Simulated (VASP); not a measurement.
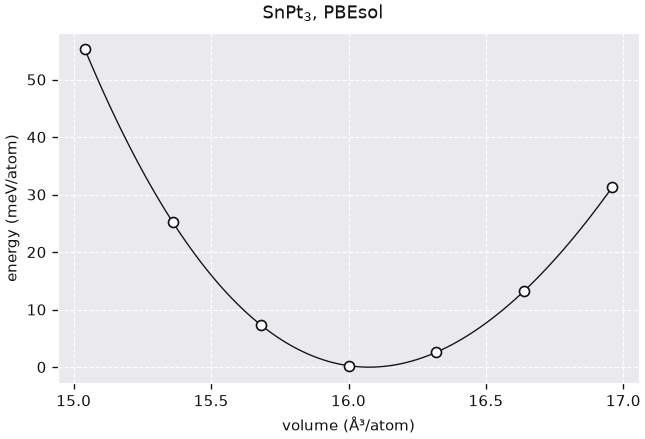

How it was computed, with VASP 6.6.1: plane-wave DFT, no spin polarisation; energies at scaled volumes of the given cell, shape and fractions fixed, counted from the fit's minimum, third-order Birch-Murnaghan fit. Level: PBEsol.

- k mesh: 7×7×7
- occupations: Fermi–Dirac
- smearing width: 0.05 eV
- potentials: VASP PAW PBE potentials, recommended
- wave cutoff: 520 eV

Starting cell:
```
Pt Sn
1.0
     4.00000    0.00000    0.00000
     0.00000    4.00000    0.00000
     0.00000    0.00000    4.00000
Pt Sn
3 1
Direct
  0.50000 0.50000 0.00000
  0.50000 0.00000 0.50000
  0.00000 0.50000 0.50000
  0.00000 0.00000 0.00000
```

Figure. Energy against volume for SnPt₃, space group Pm-3m (No. 221).

A third-order Birch–Murnaghan fit gives V0 = 16.07 Å³/atom, B0 = 231 GPa and B′ = 5.4. The energy is 55.32 meV/atom at volume 15.04 Å³/atom and 31.34 meV/atom at 16.96 Å³/atom; the lowest computed point is at volume 16.00 Å³/atom (0.25 meV/atom).

Limits of the calculation: spin-orbit coupling left out, heavy elements.

Wall-clock times with 4 atoms in the input: PBEsol equation of state (7 runs), 31 s to 4.1 min each; PBEsol single point, 35 s. They ran on one MPI rank of Intel Xeon Platinum 8488C (Sapphire Rapids). The times give a sense of scale, and aren't a controlled comparison. The hosts were shared, so the times are rough.
